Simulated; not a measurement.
Start from this file.

```
CELL_PARAMETERS angstrom
8.06015 0.00000 0.00000
-4.03007 6.98029 0.00000
0.00000 0.00000 24.19088
ATOMIC_POSITIONS crystal
Ge 0.66667 0.33333 0.36183
Ge 0.66667 0.83333 0.36183
Ge 0.16667 0.33333 0.36183
Ge 0.16667 0.83333 0.36183
Ge 0.50000 0.50000 0.39583
Ge 0.50000 0.00000 0.39583
Ge 0.00000 0.50000 0.39583
Ge 0.00000 0.00000 0.39583
Ge 0.84517 0.40199 0.49046
Ge 0.84496 0.94314 0.49037
Ge 0.31996 0.41024 0.49058
Ge 0.30249 0.90135 0.48479
Ge 0.67851 0.58925 0.50522
Ge 0.63918 0.06962 0.52641
Ge 0.17298 0.58736 0.53343
Ge 0.17287 0.08594 0.53334
P 0.73927 0.62126 0.60699
H 0.66205 0.71878 0.63706
H 0.66061 0.44877 0.63817
H 0.92999 0.71666 0.62784
```

Work out the structure from the coordinates.

Answer. It has the composition Ge16PH3. One cell contains 16 Ge, 1 P, 3 H, 20 atoms in all.

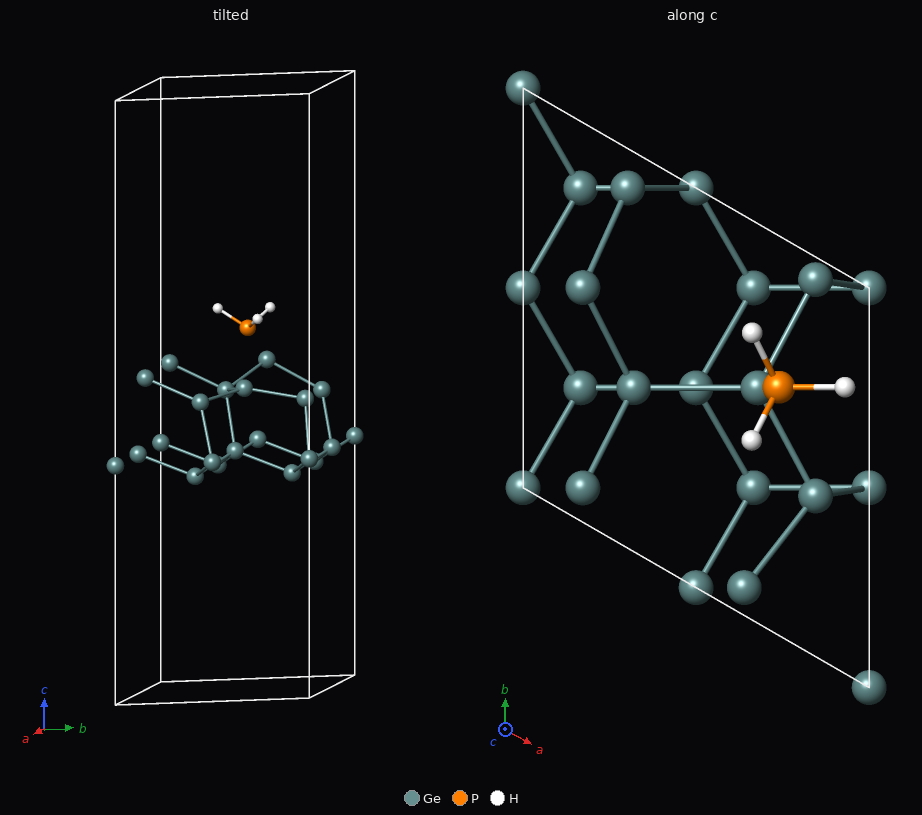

View slightly off an axis and along the c axis, drawn as a ball-and-stick model. The simulation cell is drawn as a box. Colours: germanium teal, phosphorus orange, hydrogen white.

The structure comes from a structure based on an entry of the Crystallography Open Database, from which, or from its relaxed cell, a slab was cut and an adsorbate added. Earlier steps of the study, as a rule a relaxation of our own, may have changed the cell and positions, so they can lie some per cent off the listed ones. It went into a calculation with the program.

The PBE+D3(BJ) single point behind this (20 atoms in its input) needed 14 s (wall time) on 4 threads of Intel Xeon 6975P-C (Granite Rapids), with a peak memory of 3.4 GiB. Launch command: `dft run input.yaml --threads 4 --pin off --max-ram 10240MiB --backend cpu --events-out ev --progress --plain --runs-dir out`. The host was shared, and the program was a development build.
